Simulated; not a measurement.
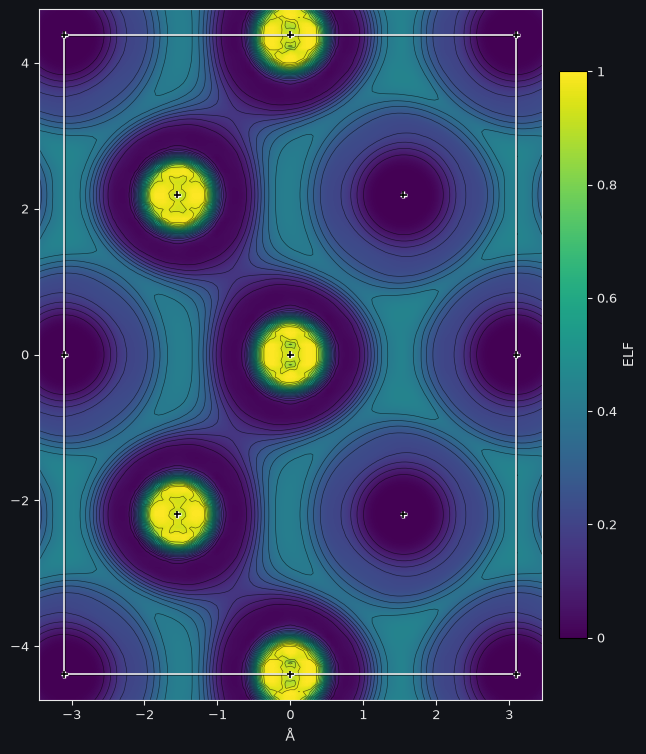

The ELF on a plane through atoms (crosses mark nuclei in the plane).

Theory: DFT, PAW plane waves, r2SCAN.

Candidates:
A. SrCrO₃, a = 3.89 Å, b = 3.89 Å, c = 7.78 Å, α = 90.00°, β = 90.00°, γ = 90.00°. Space group Pm-3m; built by placing these elements on a known structure type; computed pressure about −10 GPa in this cell; not the lowest SCF solution found, which lies 4 meV/atom lower; site moments Cr: +1.8 μB (×2) in one cell of 10 atoms (parallel moments (a ferromagnetic arrangement) in this solution); spin-polarised.
B. LiZn, a = 6.20 Å, b = 6.20 Å, c = 6.20 Å, α = 90.00°, β = 90.00°, γ = 90.00°. Space group Fd-3m; computed pressure about −2 GPa in this cell.

Q: Which candidate gave the map?

A: Candidate B: LiZn on the (101) plane of the conventional cell, which holds Zn and Li. Zn–Zn (2.68 Å): the ELF is about 0.40 at the midpoint. Li–Zn (2.68 Å): the ELF is about 0.35 at the midpoint.

Of two timed runs behind this (inputs of 4 to 10 atoms), the shorter took 37 s of wall time and the longer 96 s, on 1 to 2 threads (processor not recorded). The program was a development build.
